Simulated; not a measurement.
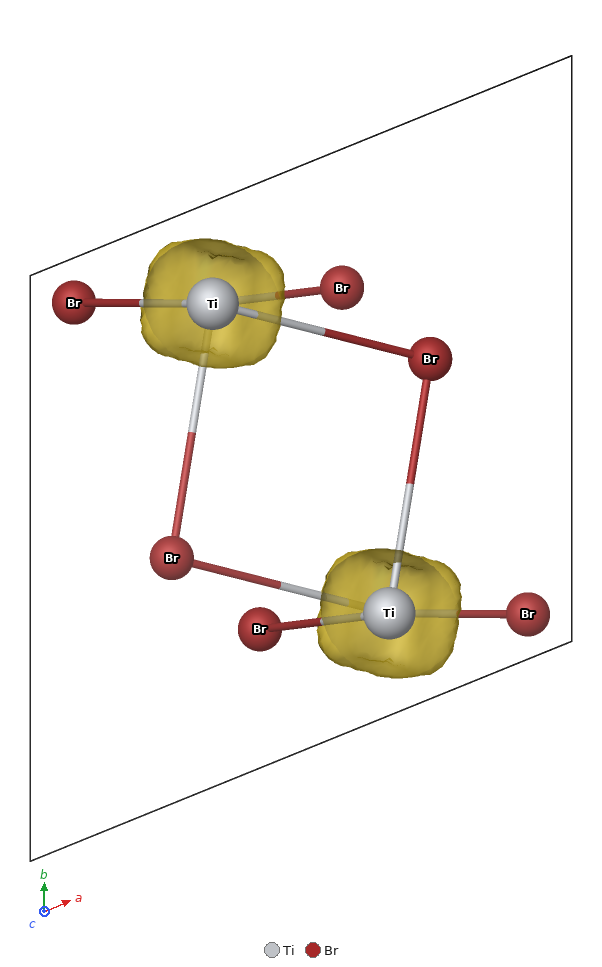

The picture shows: TiBr$_{3}$. Density of the Kohn–Sham states from 0.0 to +1.2 eV about the Fermi level (the empty states just over the Fermi level), scaled to one electron a cell: yellow surface at 0.1 1/Å³, in the conventional cell seen along the c axis.

Space group P-1. It comes out metallic at this level (no spin, no Hubbard term), which in such compounds can be an artefact.

Theory: DFT PBE, scalar-relativistic, plane waves, PAW.

The plotted fields are those of the smooth pseudo-waves, so they aren't physical inside the PAW spheres.

Input

```
crystal:
  lattice:
    - [6.424, 0.0, 0.0]
    - [3.2073157082, 5.5822011741, 0.0]
    - [3.1936031364, 1.8587418625, 6.2213884058]
  atoms:
    - { symbol: Ti, position: [0.337, 0.8255, 0.9986] }
    - { symbol: Ti, position: [0.663, 0.1745, 0.0014] }
    - { symbol: Br, position: [0.0811, 0.9236, 0.7583] }
    - { symbol: Br, position: [0.9189, 0.0764, 0.2417] }
    - { symbol: Br, position: [0.2616, 0.4197, 0.2432] }
    - { symbol: Br, position: [0.7384, 0.5803, 0.7568] }
    - { symbol: Br, position: [0.5758, 0.7632, 0.2417] }
    - { symbol: Br, position: [0.4242, 0.2368, 0.7583] }
basis:
  ecutwfc: 420
  fft_grid_basis: typed
kpoints:
  mp_grid: { grid: [6, 6, 4] }
hamiltonian:
  xc: pbe
scf:
  occupations: { method: gaussian, width: 0.05 }
  n_extra_bands: 8
output:
  forces: true
  stress: false
  eigenvalues: true
  bader: false
  write_density: false
  volumetric_format: npy
  band_densities:
    - { e_range: [-0.25, 0.25] }
    - { e_range: [-1.2, 0.0] }
    - { e_range: [0.0, 1.2] }
    - { e_range: [-0.21, 0.75] }
    - { e_range: [-5.86, -2.13] }
    - { e_range: [-16.33, -15.36] }
  dos:
    e_range: [-30, 8]
    de: 0.02
    method: { smearing: { sigma: 0.03, scheme: gaussian } }
    projected: { site_lists: { Br: [Br], Ti: [Ti] } }
checkpoint:
  read: start.run
  write: ck
  compress: false
  write_wavefunctions: false
  write_every: 100000
```

Launched as:

```sh
dft run input.yaml --threads 2 --pin off --max-ram 4096MiB --backend cpu --events-out ev --progress --plain --runs-dir out
```

The picture shows the conventional cell (a = 6.42 Å, b = 6.44 Å, c = 7.24 Å, α = 63.73°, β = 63.81°, γ = 60.12°).

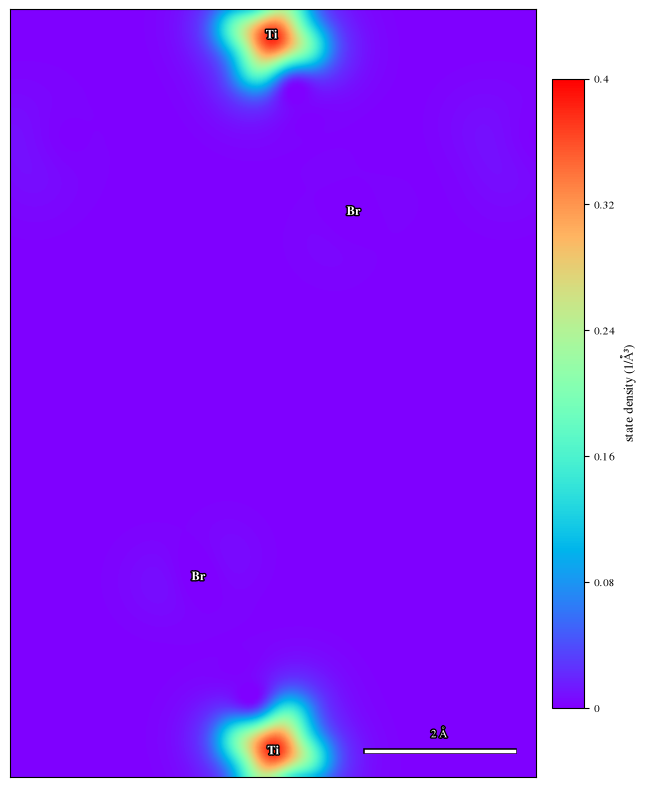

Second picture: a map on the (011̄) plane of the conventional cell.

### What is the character of these states?

Löwdin projections on the PAW files' atomic orbitals give Ti 3d (90 %) and Br 4p (10 %). In space (atomic cells sized by Bader volumes) the density divides as Ti about 75 % and Br about 25 %. It nearly vanishes midway along the shortest Br–Ti contact. Little of the density lies between the atoms' surroundings.

Cost of the run: 27 s on 2 threads of Arm Neoverse V2, with other jobs on the host, peak memory 0.86 GiB.
